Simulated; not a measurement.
Consider SrTiO₃.

The calculation's input:

```
crystal:
  lattice:
    - [-2.6536109933, 2.6536109933, 3.7978308299]
    - [2.6536109933, -2.6536109933, 3.7978308299]
    - [2.6536109933, 2.6536109933, -3.7978308299]
  atoms:
    - { symbol: Sr, position: [0.75, 0.25, 0.5] }
    - { symbol: Sr, position: [0.25, 0.75, 0.5] }
    - { symbol: Ti, position: [0.0, 0.0, 0.0] }
    - { symbol: Ti, position: [0.5, 0.5, 0.0] }
    - { symbol: O, position: [0.25, 0.25, 0.0] }
    - { symbol: O, position: [0.75, 0.75, 0.0] }
    - { symbol: O, position: [0.7177667962, 0.2177667962, 0.9355335923] }
    - { symbol: O, position: [0.2177667962, 0.2822332038, 0.5] }
    - { symbol: O, position: [0.2822332038, 0.7822332038, 0.0644664077] }
    - { symbol: O, position: [0.7822332038, 0.7177667962, 0.5] }
basis:
  ecutwfc: 420
kpoints:
  mp_grid: { grid: [8, 8, 8] }
hamiltonian:
  xc: pbesol
scf:
  occupations: { method: gaussian, width: 0.02 }
output:
  forces: true
  stress: true
  eigenvalues: true
  write_density: true
  write_potential: true
  elf: true
  volumetric_format: npy
relax:
  adjacent_minimum: "off"
  f_tol: 0.01
  max_steps: 30
  cell: { stress_tol: 0.1, fix: [volume] }
```

Launched as:

```sh
dft run input.yaml --threads 2 --pin off --max-ram 5120MiB --backend cpu --events-out ev --progress --plain --runs-dir out
```

Below, planes, directions and counts refer to the conventional cell (a = 5.30 Å, b = 5.30 Å, c = 7.61 Å, α = 90.00°, β = 90.00°, γ = 90.00°).

The fields are those of the run's last geometry, not of the input's.

Space group I4/mcm; changed on purpose from its base cell (volume × 0.91, shape and atoms relaxed); computed pressure about 21 GPa in this cell; computed without spin polarisation.

Theory: DFT PBEsol, scalar-relativistic, plane waves, PAW.

What will maps of the valence pseudo-density and electron localisation function show?

Answer. Ti–O (1.90 Å): ρ at the midpoint is about 0.8 e/Å³; the ELF peaks at about 0.80 in the valence shell of O, 0.6 Å from its nucleus, and is about 0.20 at the midpoint (no localised pair shows between them).
Sr–O (2.65 Å): ρ is about 0.19 e/Å³ halfway; the ELF is about 0.05 at the midpoint; a closed-shell, largely ionic contact.

Does the calculation make it a metal, or give it a gap?

Answer. It is gapped, with a Kohn–Sham gap of 2.3 eV at the computed k-points (the band edges may lie off the mesh, which would make the gap smaller).

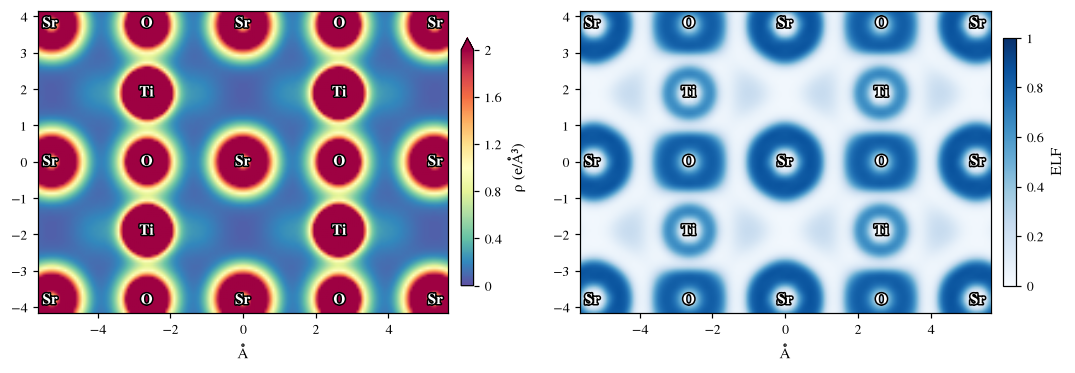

Computed valence pseudo-density and electron localisation function on the (100) plane of the conventional cell, in this order. 

Time and hardware: the PBEsol fixed-volume relaxation behind this (10 atoms in its input) needed 72 s of wall time on 2 threads of Arm Neoverse V1, with a peak memory of 0.56 GiB. The host was shared, and the program was a development build.
